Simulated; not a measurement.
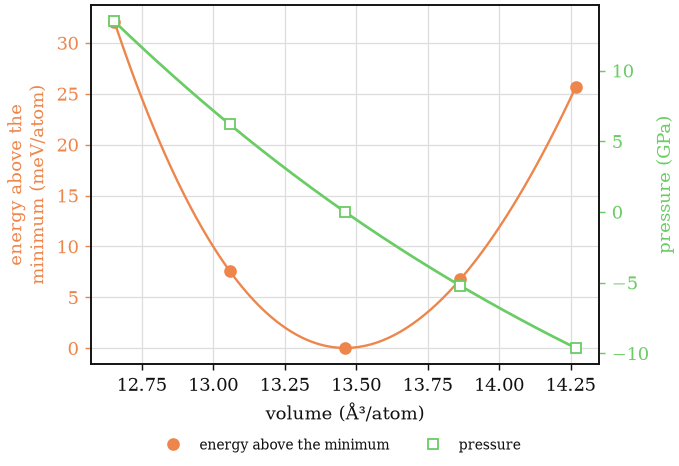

The picture above shows the energy above the minimum and pressure against volume for Al₃Ru₂, space group I4/mmm (No. 139).

The given structure:
```xyz
5
Lattice="-1.5367 1.5367 7.1258 1.5367 -1.5367 7.1258 1.5367 1.5367 -7.1258" Properties=species:S:1:pos:R:3 pbc="T T T"
Al    0.0000    0.0000    0.0000
Al    0.0000    0.0000   11.4905
Al    0.0000    0.0000    2.7612
Ru    0.0000    0.0000    8.6316
Ru    0.0000    0.0000    5.6200
```

Computed with an electronic-structure code: third-order Birch-Murnaghan fit to density functional energies at scaled volumes of the given relaxed cell, shape and atoms relaxed at each volume (as far as symmetry leaves them free); energies count from the fitted minimum; plane waves with PAW datasets, Γ-centred k mesh. Level: PBEsol, no spin polarisation.

wave cutoff 420 eV; k mesh 16×16×16; occupations Gaussian; smearing width 0.1 eV.

Q: What equilibrium volume and bulk modulus follow from the curve?

A: A third-order Birch–Murnaghan fit gives V0 = 13.46 Å³/atom, B0 = 189 GPa and B′ = 4.6.

Q: What does the pressure do across the range?

A: It falls from 13.48 GPa at volume 12.654 Å³/atom to −9.64 GPa at 14.269 Å³/atom, and changes sign near 13.46 Å³/atom.

The computed values:

```json
{"volume (Å³/atom)": "12.654", "energy above the minimum (meV/atom)": "32.1", "pressure (GPa)": "13.48"}
{"volume (Å³/atom)": "13.058", "energy above the minimum (meV/atom)": "7.6", "pressure (GPa)": "6.19"}
{"volume (Å³/atom)": "13.461", "energy above the minimum (meV/atom)": "0.0", "pressure (GPa)": "0.00"}
{"volume (Å³/atom)": "13.865", "energy above the minimum (meV/atom)": "6.8", "pressure (GPa)": "-5.23"}
{"volume (Å³/atom)": "14.269", "energy above the minimum (meV/atom)": "25.7", "pressure (GPa)": "-9.64"}
```

Wall time of the runs with 5 atoms in the input, where recorded: PBEsol fixed-volume relaxation (4 runs), 52 to 63 s each; PBEsol cell relaxation, 57 s. They ran on one thread of Intel Xeon 6975P-C (Granite Rapids). Launch command: `dft run input.yaml --threads 1 --pin off --max-ram 2560MiB --backend cpu --events-out ev --progress --plain --runs-dir out`. This isn't a like-for-like benchmark. The hosts were shared with other jobs. The program was a development build.
